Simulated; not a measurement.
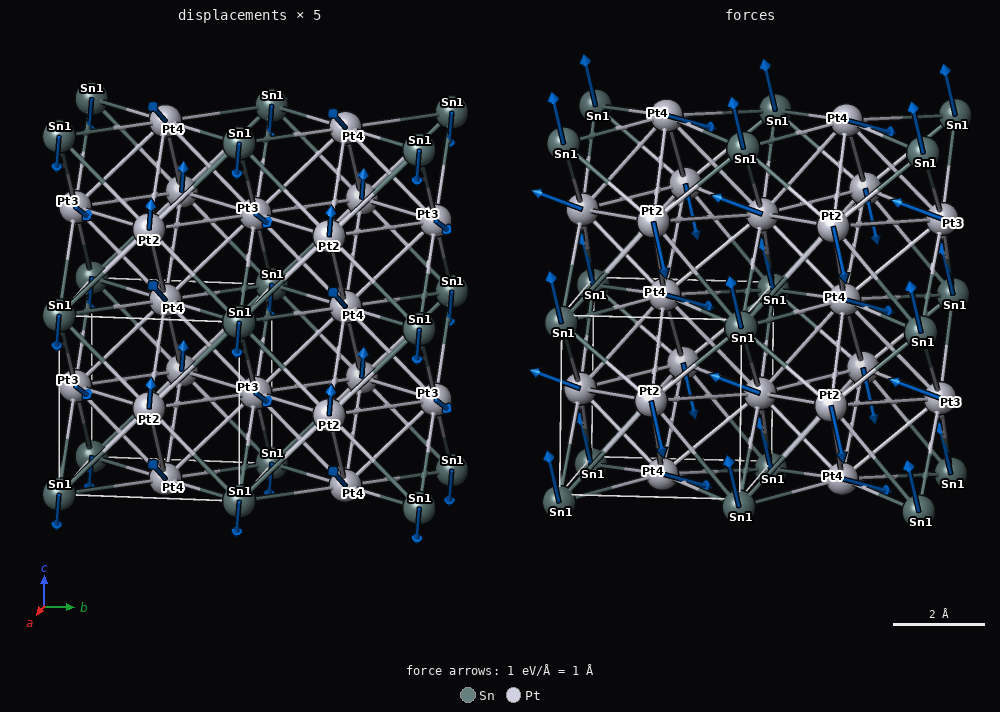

Left: crystalline SnPt₃ (built on the SnPt3-type type), with blue arrows for the displacements applied to it (without the part that the change of the cell carries along). Right: the displaced structure with the computed forces. Besides, the cell is strained by +1.3 % roughly along [0 1 1], −0.1 % roughly along [3 0 −1], −1.2 % along [1 −3 3] (volume −0.1 %). Style: ball-and-stick. Shown: the cell of the calculation, repeated 1 × 2 × 2 with one cell outlined, slightly off an axis.

All numbers below come from an electronic-structure code, DFT r2SCAN, scalar-relativistic, plane waves, PAW. (plane-wave cutoff 500 eV; k-point mesh 8 × 8 × 8; occupations gaussian; smearing width 0.05 eV; no spin polarisation)

### Where do the forces point?

Atoms are displaced by up to 0.22 Å (root mean square over those that move 0.18 Å) relative to the cell: Pt4 0.19 Å along [3 −1 2], Sn1 0.22 Å roughly along [−1 0 −2]. No relaxation follows. Near-neighbour distances before and after: Pt–Sn 2.846 → 2.609 to 3.181 Å, Pt–Pt 2.846 → 2.607 to 3.041 Å. The space group (tolerance 0.01 Å) goes from Pm-3m (No. 221) to P1 (No. 1). It costs 108 meV per atom. Pressure: 0.0 GPa before, 6.8 GPa after. The principal stresses (compression positive) are 12.6 GPa roughly along [0 3 −2], 7.1 GPa roughly along [1 −1 −1], 0.9 GPa along [3 1 2]. The largest forces, 1.5 eV/Å, act on Sn1 and Pt4; on Sn1 it points roughly along [1 0 2]. The forces mostly point back along the displacements (cosine −0.88). It is metallic before and after.

Of two timed runs behind this (r2SCAN single point; inputs of 4 atoms), the shorter took 1.4 s of wall time and the longer 13 s, on 4 threads of AMD EPYC 9R45 (Zen 5). Launch command: `dft run input.yaml --threads 4 --pin off --max-ram 7168MiB --backend cpu --events-out ev --progress --plain --runs-dir out`. The hosts were shared with other jobs. The program was a development build.
